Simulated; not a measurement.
The coordinates of a crystal:

```xyz
12
Lattice="4.8550 0.0000 0.0000 0.0000 4.8550 0.0000 0.0000 0.0000 7.1795" Properties=species:S:1:pos:R:3 pbc="T T T"
Si    0.0000    0.0000    0.0000
Si    0.0000    2.4275    1.7949
O     0.5525    1.2137    0.8974
O     1.2137    2.9800    2.6923
O     3.6412    1.8750    2.6923
O     4.3025    3.6412    0.8974
Si    2.4275    2.4275    3.5897
Si    2.4275    0.0000    5.3846
O     2.9800    3.6412    4.4872
O     3.6412    0.5525    6.2820
O     1.2137    4.3025    6.2820
O     1.8750    1.2137    4.4872
```

### Work out the structure from the coordinates.

The compound is SiO$_{2}$. Symmetry: I-42d (No. 122), body-centred tetragonal lattice. One cell contains 4 Si, 8 O, 12 atoms in all. The polyhedra are SiO4 tetrahedra; they share corners. Each Si has four O in a tetrahedral arrangement at 1.61 Å. O is coordinated by two Si in a bent arrangement at 1.61 Å. The bonds build a three-dimensional framework.

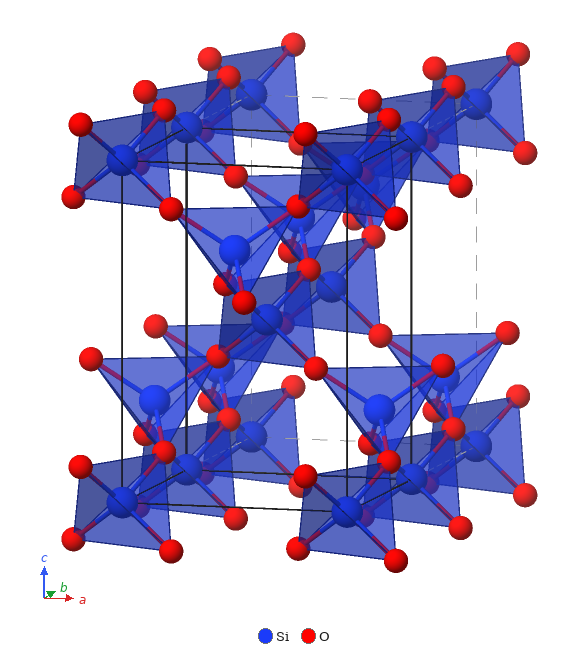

A polyhedral rendering, viewed slightly off an axis. A 1×2×1 array of cells is drawn; the conventional unit cell has the solid edges. Some atoms of the next cells are drawn as well.

The cell started as a structure listed in the Materials Project. Later steps of the study changed the cell or its atoms. The atoms were relaxed in a fixed cell with the program, DFT LDA, scalar-relativistic, plane waves, PAW.

Run time: the LDA relaxation behind this (12 atoms in its input) took 67 s of wall time on one thread of virtual AMD Turin (Zen 5), with a peak memory of 0.49 GiB. Launch command: `dft run input.yaml --threads 1 --pin off --max-ram 2560MiB --backend cpu --events-out ev --progress --plain --runs-dir out`. The host was shared, so the time is rough. The program was a development build.
